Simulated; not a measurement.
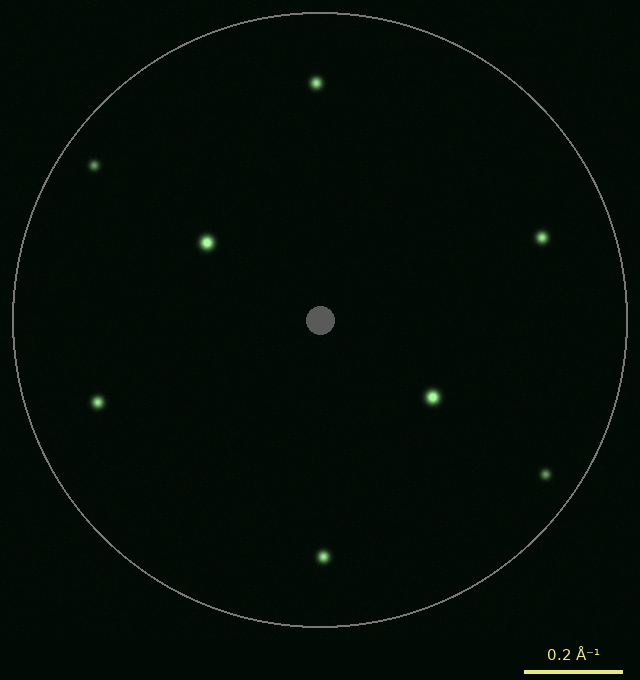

Simulated LEED pattern at 90 eV and normal incidence, from the upper face of a slab model. Spot positions follow from the surface net; brightness is a rough single-scattering estimate from the outer layers, good only for telling present from absent.

What surface net do the spots show?

The spots form a rectangular reciprocal net with shortest vectors 0.281 and 0.398 Å⁻¹ at 90.0°. The primitive real-space mesh has edges 2.51 and 3.55 Å at 90.0° (or its supplement) and area 8.9 Å².

The slab has composition C (12 atoms a cell, 6.1 Å thick). Structure: coordinates from a relaxation in a fixed cell under constraints with DFT PBEsol, scalar-relativistic, plane waves, PAW.

Timing: a run of the PBEsol relaxation behind this (12 atoms in its input) took 8.1 min (wall time) on one thread of Intel Xeon at 2.5 GHz (Skylake/Cascade Lake), with a peak memory of 0.5 GiB. The host was shared, and the program was a development build.
